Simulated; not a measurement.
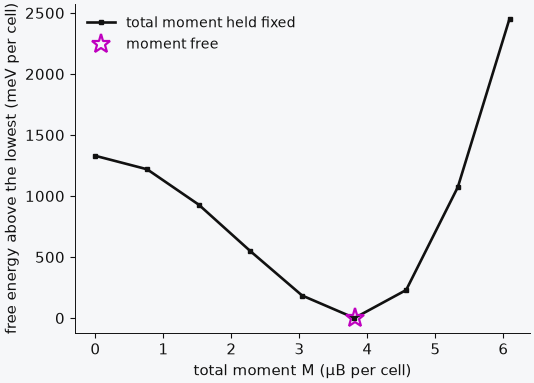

Fixed-spin-moment scan.
The run: MnHg (P4/mmm, 2 atoms in the cell), by the program, DFT, PBE, PAW, plane waves, scalar-relativistic; cutoff 420 eV, 9×9×9 k-mesh, Fermi–Dirac smearing of 0.1 eV, collinear spins.

> What does the curve say about the magnetic state?

Among the held moments the energy is lowest at M = 3.8 μB. The best free run ends at M = 3.8 μB, at or below every held value. Antiparallel orders weren't tried, and these are the states found from these starts; lower ones may exist.

> How far does the point at M = 0 lie above the minimum?

About 1300 meV per cell. That run is non-magnetic, so this is the energy of forming the moments.

Timing: 11 timed runs behind this (inputs of 2 atoms) took 3.2 s to 12 min of wall time each (median 7 s), on 2 threads (processor not recorded). The program was a development build.
